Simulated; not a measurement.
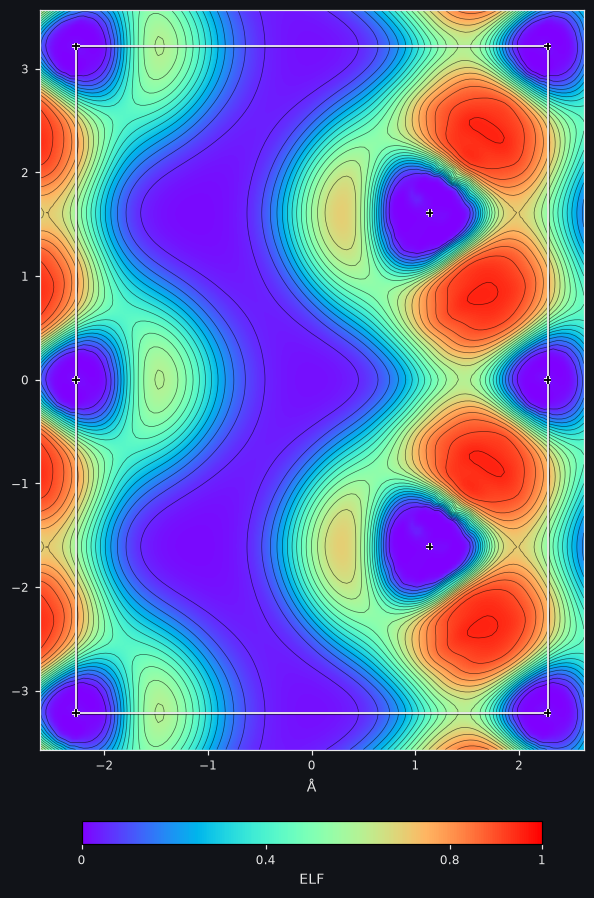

The electron localisation function on a plane through atoms (crosses mark nuclei in the plane).

All numbers below come from DFT PBE, scalar-relativistic, plane waves, PAW.

Candidates:
A. BP, a = 4.55 Å, b = 4.55 Å, c = 4.55 Å, α = 90.00°, β = 90.00°, γ = 90.00°. Space group F-43m; started from the BP prototype.
B. ZrCu, a = 3.27 Å, b = 3.27 Å, c = 3.27 Å, α = 90.00°, β = 90.00°, γ = 90.00°. Space group P4mm; started from the CsCl prototype, which need not be the ambient phase; changed on purpose from its base cell (atom 2 (Cu) moved 0.12 A along y); not relaxed (largest force 0.4 eV/Å); computed without spin polarisation.
C. CaS, a = 3.49 Å, b = 3.49 Å, c = 3.49 Å, α = 90.00°, β = 90.00°, γ = 90.00°. Space group Pm-3m; started from the CsCl prototype, which need not be the ambient phase.

Which system is this?

Candidate A: BP on the (110) plane of the conventional cell, which holds B and P. B–P (1.97 Å): the ELF peaks at about 0.95 between the atoms: localised, covalent bonding.

Run times: 3 timed runs behind this (PBE single point; inputs of 2 atoms) took 5.2 to 6.4 s of wall time each, on 2 to 4 threads of Arm Neoverse V1 or Arm Neoverse V2. The hosts were shared, so the times are rough. The program was a development build.
